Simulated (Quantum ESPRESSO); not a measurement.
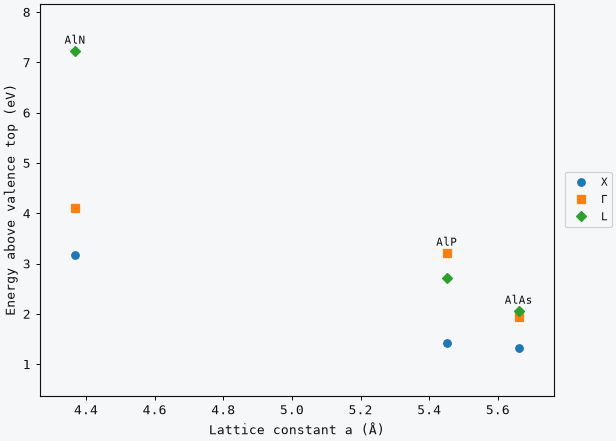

Lowest conduction level at each named k point, counted from the valence-band top at Γ, for three zincblende crystals against the lattice constant, each in its database cell. All by Quantum ESPRESSO with PBEsol, without spin-orbit coupling, no moments; potentials: GBRV 1.5 PBEsol.

How does the value at Γ change from N to As?

Answer. AlN 4.10, AlP 3.21 and AlAs 1.95 eV: it falls at each step to the heavier element.

With the valence top at Γ, which of these have their lowest conduction level there too?

Answer. Not one of them; AlN has it at X, AlP has it at X and AlAs has it at X.

```
compound  a (Å)    k mesh  X (eV)  Γ (eV)  L (eV)
     AlN  4.368  10×10×10    3.18    4.10    7.22
     AlP  5.451     8×8×8    1.43    3.21    2.72
    AlAs  5.661     8×8×8    1.31    1.95    2.06
```

LDA, GGA and most meta-GGA functionals understate gaps. The usual form of AlN is wurtzite. AlAs: spin-orbit coupling is left out, which matters for As. The cells aren't all at rest for this functional, so they lie at different pressures.

Time and hardware: 3 timed runs behind this (PBEsol single point; inputs of 2 atoms) took 6.4 to 11 s of wall time each, on 2 MPI ranks of AMD EPYC 7R43 (Zen 3) or Arm Neoverse V2. The hosts were shared with other jobs. The version of Quantum ESPRESSO was 7.5.
